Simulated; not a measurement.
A series of calculations on Ta2C

## 1. Relaxation

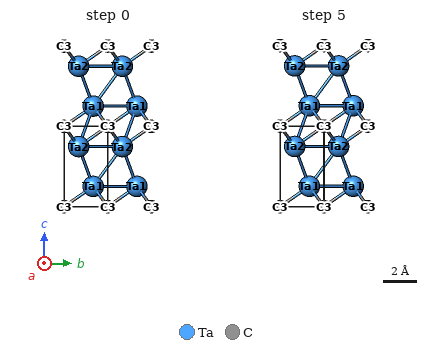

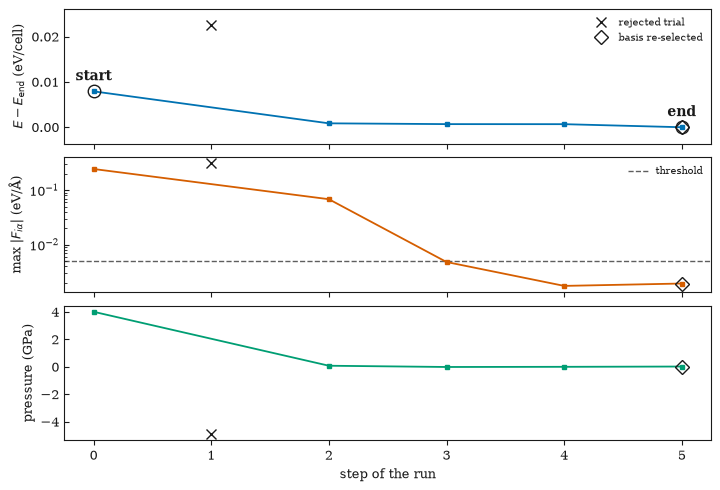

First and last geometry of a relaxation of a crystal of Ta2C (set up in P-3m1), with the history of the run. A ball-and-stick model of the cell of the calculation, repeated 1 × 2 × 2 with one cell outlined, seen along the a axis.

The calculation used DFT PBE, scalar-relativistic, plane waves, PAW.

Input file:
```yaml
crystal:
  lattice:
    - [3.1059007354, 0.0, 0.0]
    - [-1.5529503677, 2.6897889385, 0.0]
    - [0.0, 0.0, 4.9464]
  atoms:
    - { symbol: Ta, position: [0.3333333333, 0.6666666667, 0.25201] }
    - { symbol: Ta, position: [0.6666666667, 0.3333333333, 0.74799] }
    - { symbol: C, position: [0.0, 0.0, 0.0] }
basis:
  ecutwfc: 420
kpoints:
  mp_grid: { grid: [15, 15, 8] }
hamiltonian:
  xc: pbe
scf:
  occupations: { method: gaussian, width: 0.1 }
output:
  forces: true
  stress: true
  eigenvalues: true
relax:
  adjacent_minimum: "off"
  f_tol: 0.005
  max_steps: 80
  cell: { stress_tol: 0.05 }
```

Launched with:
```bash
dft run input.yaml --threads 1 --pin off --max-ram 1331MiB --backend cpu --events-out ev --progress --plain --runs-dir out
```

Q: What do the curves and the structures tell?

A: It converged. The largest moves relative to the cell, 0.004 Å, are those of Ta1 and Ta2. Ta2 goes along −c. C stays in place. Cell: a = b 3.106 → 3.122 Å (+0.5 %), c 4.946 → 4.962 Å (+0.3 %). Volume +1.3 %. Among the contacts that change: Ta1–Ta2 3.071 → 3.090 Å, Ta1–Ta1 3.106 → 3.122 Å, Ta1–C3 2.184 → 2.196 Å, Ta1–Ta2 (another image) 3.039 → 3.043 Å. The space group stays P-3m1 (No. 164). After 3 accepted moves (5 points after the start) the energy has fallen by 7.9 meV per cell of the calculation. Largest force component: 0.24 eV/Å at the start, 0.0019 eV/Å at the end. Pressure: 4.02 GPa at the start and 0.03 GPa at the end. The line search rejected the trial step at point 1 of the run, counted from 0. At 1 point the geometry stayed and the basis and grid were re-selected for the new cell (energy shift of 0.7 meV per cell of the calculation at most each time).

## 2. A change

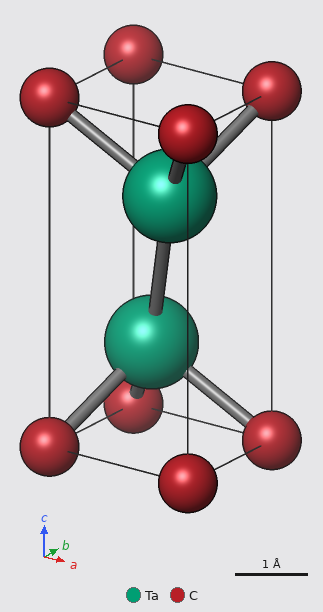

The starting point is crystalline Ta2C (set up in P-3m1). The picture is a ball-and-stick view of the cell of the calculation, seen from a free direction.

All numbers below come from DFT PBE, scalar-relativistic, plane waves, PAW. Settings: plane-wave cutoff 420 eV; k-point mesh 15 × 15 × 8; occupations gaussian; smearing width 0.1 eV; no spin polarisation.

Now this is done to it. Uniaxial strain along c, −3.0 %, is applied. The a and b axes and the atoms are relaxed.

Input
```yaml
crystal:
  lattice:
    - [3.1450232109, 0.0, 0.0]
    - [-1.5725116055, 2.7236699962, 0.0]
    - [0.0, 0.0, 4.8127599548]
  atoms:
    - { symbol: Ta, position: [0.3333333336, 0.6666666664, 0.2536200922] }
    - { symbol: Ta, position: [0.6666666664, 0.3333333336, 0.7463799078] }
    - { symbol: C, position: [0.0, 0.0, 0.0] }
basis:
  ecutwfc: 420
kpoints:
  mp_grid: { grid: [15, 15, 8] }
hamiltonian:
  xc: pbe
scf:
  occupations: { method: gaussian, width: 0.1 }
output:
  forces: true
  stress: true
  eigenvalues: true
relax:
  adjacent_minimum: "off"
  f_tol: 0.008
  max_steps: 40
  cell: { stress_tol: 0.015, fix: [c, angles] }
```

Launched with:
```bash
dft run input.yaml --threads 1 --pin off --max-ram 1331MiB --backend cpu --events-out ev --progress --plain --runs-dir out
```

Q: Predict the response.

A: Energy change: +18.4 meV per atom. The pressure goes from 0.0 to 4.7 GPa. The principal stresses (compression positive) are 14.0 GPa along c and none across it. Cell: a = b 3.122 → 3.144 Å (+0.7 %), c 4.962 → 4.813 Å (−3.0 %). Volume −1.6 %. The largest moves relative to the cell, 0.005 Å, are those of Ta1 and Ta2. Ta2 goes along −c. C stays in place. Some distances before and after: Ta–Ta 3.043 → 2.985 Å, Ta–Ta 3.090 → 3.044 Å, Ta–Ta 3.122 → 3.144 Å, C–Ta 2.196 → 2.188 Å. The space group stays P-3m1 (No. 164).

The changed structure in the same view:

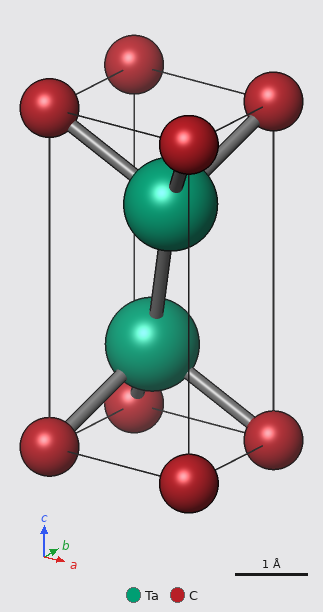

## 3. Series

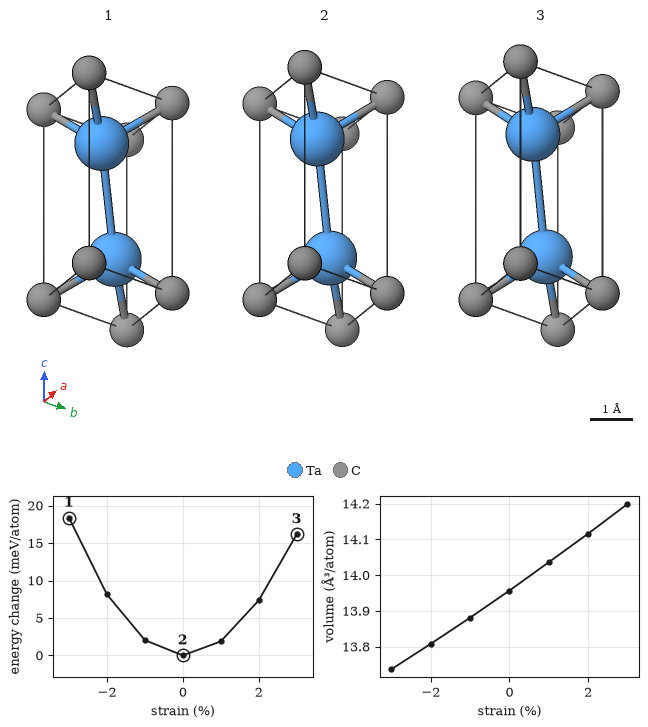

Members of a series of calculations on crystalline Ta2C (set up in P-3m1), marked on the first curve. The picture is a ball-and-stick view of the cell of the calculation, seen from a free direction.

Level of theory: DFT PBE, scalar-relativistic, plane waves, PAW. Set-up: plane-wave cutoff 420 eV; k-point mesh 15 × 15 × 8; occupations gaussian; smearing width 0.1 eV; no spin polarisation.

### Which kind of strain is it, and how does the structure respond?

Uniaxial strain along c; a, b and atoms relaxed. 1 (strain −3.0 %): energy change 18.4 meV/atom, volume 13.74 Å³ per atom. 2 (strain 0.0 %): energy change 0.0 meV/atom, volume 13.96 Å³ per atom. 3 (strain 3.0 %): energy change 16.2 meV/atom, volume 14.20 Å³ per atom. The rest compares 1 with 3. The drawn cell changes as follows: a = b 3.144 → 3.102 Å (−1.3 %), c 4.813 → 5.110 Å (+6.2 %); the volume changes by +3.4 %. Among the bonded contacts that change: Ta–Ta 2.985 → 3.111 Å, Ta–Ta 3.044 → 3.130 Å, Ta–Ta 3.144 → 3.102 Å.

Wall times with 3 atoms in the input, where recorded: PBE single point, 5.8 s; PBE cell relaxation (7 runs), 67 to 87 s each. They ran on one thread of Intel Xeon Platinum 8488C (Sapphire Rapids), where recorded. Each time covers all that its run computed. Some hosts were shared, and the program was a development build.
